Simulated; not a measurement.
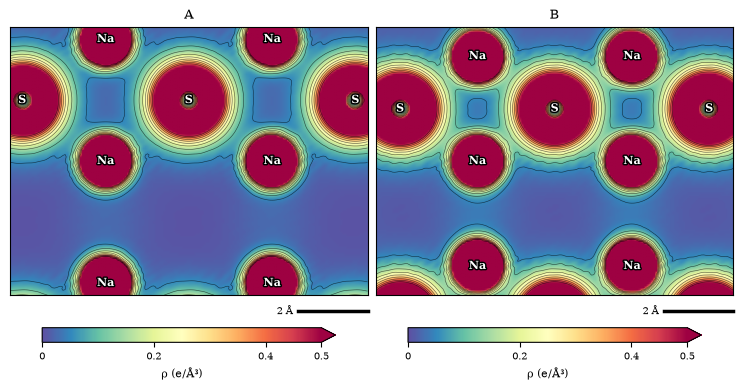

Na$_{2}$S. The valence electron density of two cells that differ in size and shape, on the (101̄) plane of each (indices in the axes of the calculation cell), at one length scale and on one colour scale; one has 19.8 and the other 26.8 Å³ an atom.

Space group I4/mmm.

Computed with an electronic-structure code, DFT PBEsol, scalar-relativistic, plane waves, PAW.

The larger cell:

```xyz
3
Lattice="0.0000 3.5077 3.2630 3.5077 0.0000 3.2630 3.5077 3.5077 0.0000" Properties=species:S:1:pos:R:3 pbc="T T T"
Na    1.7539    1.7539    1.6315
Na    5.2616    5.2616    4.8945
S     0.0000    0.0000    0.0000
```

The smaller cell: a = 4.445 Å, b = 4.445 Å, c = 4.268 Å, α = 61.30°, β = 61.30°, γ = 57.39°.

Question: Which panel shows the smaller cell, and what does the compression change?

Answer: Panel B is the smaller cell, by 26 % in volume. From the larger cell to the smaller, the shortest Na–S contact goes from 2.97 to 2.69 Å, and the density at its midpoint from 0.13 to 0.21 e/Å³; the pressure goes from −3.3 to 6 GPa; the Kohn–Sham gap goes from 1.9 eV to 2.8 eV.

Run times: of two timed runs behind this (PBEsol single point; inputs of 3 atoms), the shorter needed 2.6 s of wall time and the longer 4 s, on one thread of Arm Neoverse V2. The hosts were shared, so the times are rough. The program was a development build.
